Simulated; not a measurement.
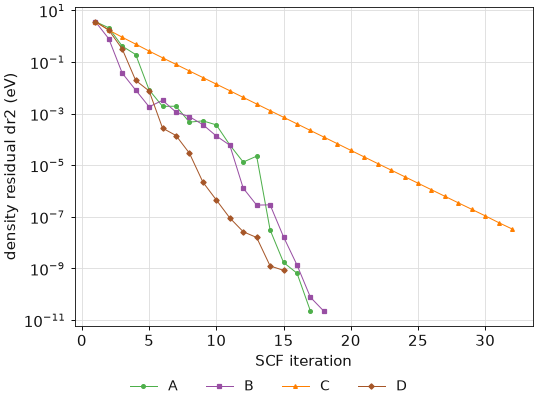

Several SCF runs on one cell, each with SCF settings of its own.
The run: V3Sb (Pm-3n, 8 atoms in the cell), by DFT, PBE, PAW, plane waves, scalar-relativistic; cutoff 420 eV, 5×5×5 k-mesh, Fermi–Dirac smearing of 0.05 eV, collinear spins.

A: default SCF settings
B: Broyden, beta 0.3, history 8, no preconditioner
C: linear mixing, beta 0.4, Kerker
D: Broyden, beta 0.4, magnetisation mixing 2.0

Q: Which runs converged, and in how many iterations?

A: Run D converged in 15 iterations. Run A converged in 17 iterations. Run B converged in 18 iterations. Run C converged in 32 iterations.

Q: Which setting needs the fewest iterations here?

A: Run D (Broyden, beta 0.4, magnetisation mixing 2.0), with 15 against 17 for the next.

The converged runs agree in energy within 1 meV per atom.

Time and hardware: 4 timed runs behind this (inputs of 8 atoms) took 11 to 16 s of wall time each, on 2 threads of Arm Neoverse V1. The hosts were shared with other jobs. The program was a development build.
